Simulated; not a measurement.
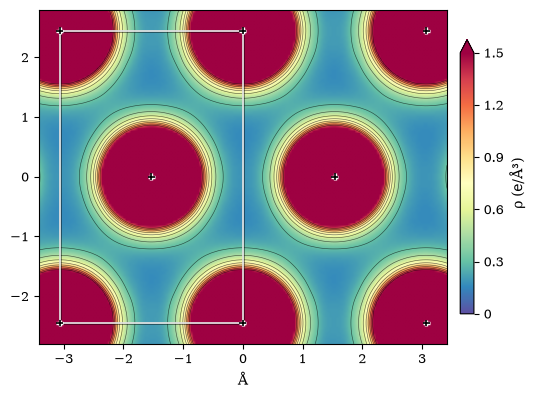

The valence pseudo-density on a plane through atoms (crosses mark nuclei in the plane).

All numbers below come from DFT PBEsol, scalar-relativistic, plane waves, PAW.

Candidates:
A. HgPd, a = 3.07 Å, b = 3.07 Å, c = 3.82 Å, α = 90.00°, β = 90.00°, γ = 90.00°. Space group P4/mmm; changed on purpose from its base cell (volume × 1.06, shape and atoms relaxed); computed pressure about −7 GPa in this cell.
B. MnHg, a = 3.27 Å, b = 3.27 Å, c = 3.27 Å, α = 90.00°, β = 90.00°, γ = 90.00°. Space group Pm-3m; changed on purpose from its base cell (volume × 1.03); computed pressure about −2 GPa in this cell; spin-polarised.

> Which system is this?

Candidate A: HgPd on the (101̄) plane of the conventional cell, which holds Hg and Pd. Hg–Pd (2.89 Å): the density is about 0.25 e/Å³ at the midpoint. Pd–Pd (3.07 Å): ρ at the midpoint is about 0.19 e/Å³.

Wall-clock times with 2 atoms in the input: PBEsol single point, 9.6 s; PBEsol fixed-volume relaxation, 20 s. They ran on one thread of Arm Neoverse V2. Each time covers all that its run computed. The hosts were shared with other jobs. The program was a development build.
